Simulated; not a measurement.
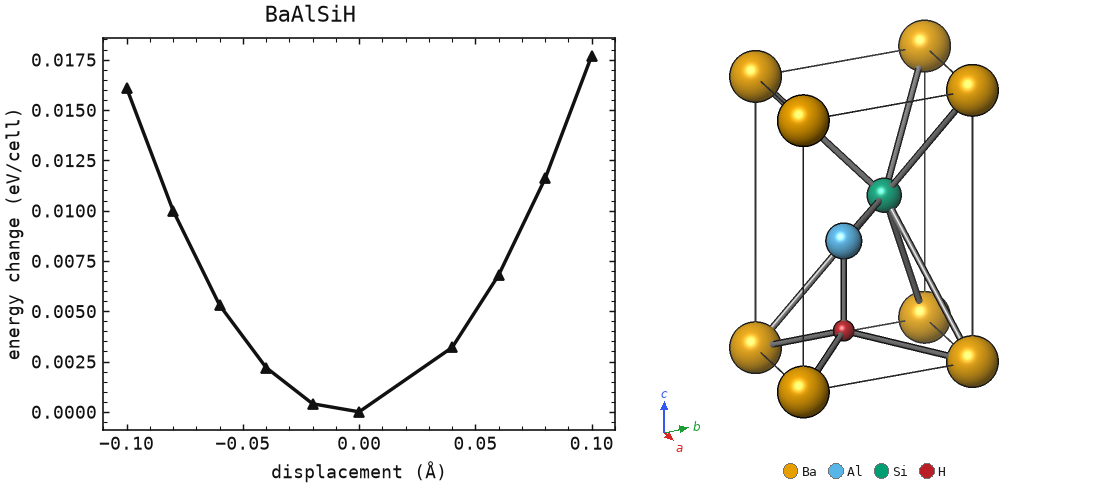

The plot gives the computed energy change against displacement for BaAlSiH, space group P3m1 (No. 156). The cell is drawn beside the plot.

The given structure:
```yaml
crystal:
  lattice:
    - [4.33423, 0.00000, 0.00000]
    - [-2.16711, 3.75355, 0.00000]
    - [0.00000, 0.00000, 5.26255]
  atoms:
    - { symbol: Ba, position: [0.00000, 0.00000, 0.00044] }
    - { symbol: Al, position: [0.66667, 0.33333, 0.46525] }
    - { symbol: Si, position: [0.33333, 0.66667, 0.54231] }
    - { symbol: H, position: [0.66667, 0.33333, 0.13491] }
```

Calculation: one atom of a crystal moved along a line, all else fixed, by plane-wave density functional theory with PAW datasets, free energies less that of the undisturbed cell, pressure positive in compression; scalar-relativistic. Level: PBE, no spin polarisation.

- wave cutoff: 420 eV
- k mesh: 9×9×6
- occupations: Gaussian
- smearing width: 0.05 eV
- k shift: (0, 0, 0) (mesh steps)
- start: as given
- moved atom: 1
- direction: (−0.6237, −0.3601, −0.6938) (Cartesian unit vector)

From this curve and the settings, what does the calculation give for the force along the direction (sum over moved atoms), pressure and gap on the k mesh at the same points?

The force along the direction (sum over moved atoms) falls from 0.3454 eV/Å at displacement −0.10 Å to −0.3357 eV/Å at 0.10 Å, and changes sign near 0.00 Å. The pressure goes from −0.312 GPa at displacement −0.10 Å to −0.296 GPa at 0.10 Å, not monotonically, with a low of −0.399 GPa at 0.00 Å. The gap on the k mesh stays open and runs from 0.871 eV at displacement −0.10 Å to 0.586 eV at 0.10 Å.

| displacement (Å) | force along the direction (sum over moved atoms) (eV/Å) | pressure (GPa) | gap on the k mesh (eV) |
| --- | --- | --- | --- |
| −0.10 | 0.3454 | −0.312 | 0.871 |
| −0.08 | 0.2691 | −0.346 | 0.857 |
| −0.06 | 0.1951 | −0.371 | 0.833 |
| −0.04 | 0.1234 | −0.388 | 0.806 |
| −0.02 | 0.0534 | −0.398 | 0.780 |
| 0.00 | −0.0146 | −0.399 | 0.754 |
| 0.04 | −0.1463 | −0.380 | 0.684 |
| 0.06 | −0.2104 | −0.359 | 0.650 |
| 0.08 | −0.2734 | −0.331 | 0.617 |
| 0.10 | −0.3357 | −0.296 | 0.586 |

Keep in mind: odd k mesh can miss points on the zone edge; reference crystal is not relaxed.

Cost: 9 of the runs behind this (PBE single point; inputs of 4 atoms) took 8.3 to 23 s of wall time each (median 18 s), on 2 threads of Arm Neoverse N1. Launch command: `dft run input.yaml --threads 2 --pin off --max-ram 2560MiB --backend cpu --events-out ev --progress --plain --runs-dir out`. The hosts were shared with other jobs. The program was a development build.
